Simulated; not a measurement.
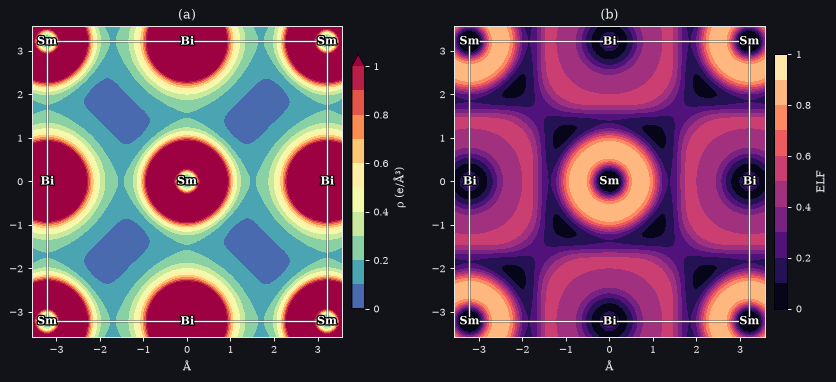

Figure 1: SmBi. (a) valence electron density; (b) electron localisation function on the (100) plane of the conventional cell.

Space group Fm-3m; computed without spin polarisation; no Hubbard U on the f states and no spin–orbit coupling.

Theory: DFT PBE, scalar-relativistic, plane waves, PAW; 4f electrons in the core of a trivalent norm-conserving potential.

> Read the bonding off the picture.

The section cuts through Sm and Bi sites. Sm–Bi (3.22 Å): ρ at the midpoint is about 0.2 e/Å³; the ELF peaks at about 0.55 in the valence shell of Bi, 1.4 Å from its nucleus, and drops to about 0.20 between the two atoms; no shared electron pair shows on this line. Between the atoms the lowest density in this plane is 0.07 e/Å³. The features right at Sm lie inside the core regions, where the map follows smoothed inner orbitals and isn't to be read closely.

Timing: the PBE cell relaxation behind this (2 atoms in its input) took 25 s of wall time on one thread of Intel Xeon 6975P-C (Granite Rapids), with a peak memory of 0.52 GiB. The host was shared, and the program was a development build.
